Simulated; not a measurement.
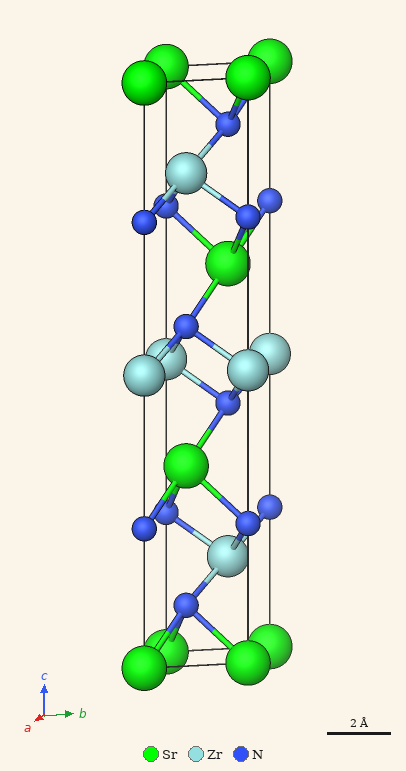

The crystal in a ball-and-stick representation, seen slightly off an axis. The wireframe shows the conventional unit cell.

The box has a = 3.495 Å, b = 3.495 Å, c = 18.923 Å, α = 90.00°, β = 90.00°, γ = 120.00°.

Question: What composition does the cell have?

Answer: SrZrN2. The cell holds 3 Sr, 3 Zr, 6 N, counting shared atoms by their share.

Question: Which of the Bravais lattices applies?

Answer: Rhombohedral (trigonal R) lattice; the crystal system is trigonal.

Question: What is the name of this structure type?

Answer: Α-NaFeO₂ type.

Question: What extended units do the bonds make?

Answer: With all bonds counted the structure is a three-dimensional framework. Leaving out the bonds to Sr, what remains is ZrN2 layers parallel to (001).

Its origin is a structure listed in the Materials Project. The cell was then strained or its atoms displaced on purpose. It was set up as input for a calculation with the program.

Time and hardware: the PBEsol single point behind this (4 atoms in its input) was stopped at its time limit after 41 s of wall time on one thread (processor not recorded). The program was a development build.
